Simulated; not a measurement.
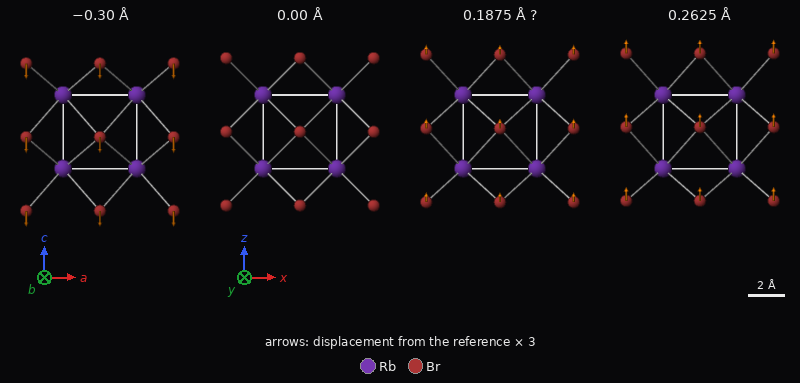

Energy scan for a crystal of RbBr (Pm-3m), in which the whole Br sublattice is shifted rigidly, along Cartesian [0 0 1], all else fixed. A ball-and-stick model of the cell of the calculation, seen along the b axis. Orange arrows: displacements from the reference.

Computed with DFT PBEsol, scalar-relativistic, plane waves, PAW. Set-up: plane-wave cutoff 420 eV; k-point mesh 6 × 6 × 6; occupations gaussian; smearing width 0.05 eV; no spin polarisation. Energies (free energies at the smearing named) are counted from the cell as listed in its source, which wasn't relaxed.

```csv
displacement (Å),E − E(ref) (meV/cell)
−0.3000,29.9
−0.1500,7.4
0.0000,0.0
0.0375,0.5
0.0750,1.8
0.1125,4.1
0.1875,?
0.2250,16.7
0.2625,22.8
```

Question: One row is withheld. What is its energy?

Answer: A straight line between the two neighbours gives 12.5 meV/cell. A cubic through the four nearest rows (0.0750, 0.1125, 0.2250, 0.2625) gives, with Lagrange weights, (−0.2000)(1.8) + (0.5000)(4.1) + (1.0000)(16.7) + (−0.3000)(22.8) = 11.6 meV/cell. The calculation gives 11.6 meV/cell, so the cubic is right to the digits shown and the straight line 0.9 meV/cell too high, as the curve bends upwards here.

The whole profile:

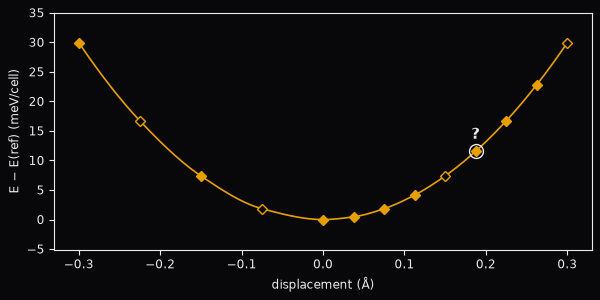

Timing: 9 of the runs behind this (PBEsol single point; inputs of 2 atoms) needed 1.4 to 4 s of wall time each (median 3.7 s), on one thread (processor not recorded). Launch command: `dft run input.yaml --threads 1 --pin off --max-ram 1228MiB --backend cpu --events-out ev --progress --plain --runs-dir out`. The program was a development build.
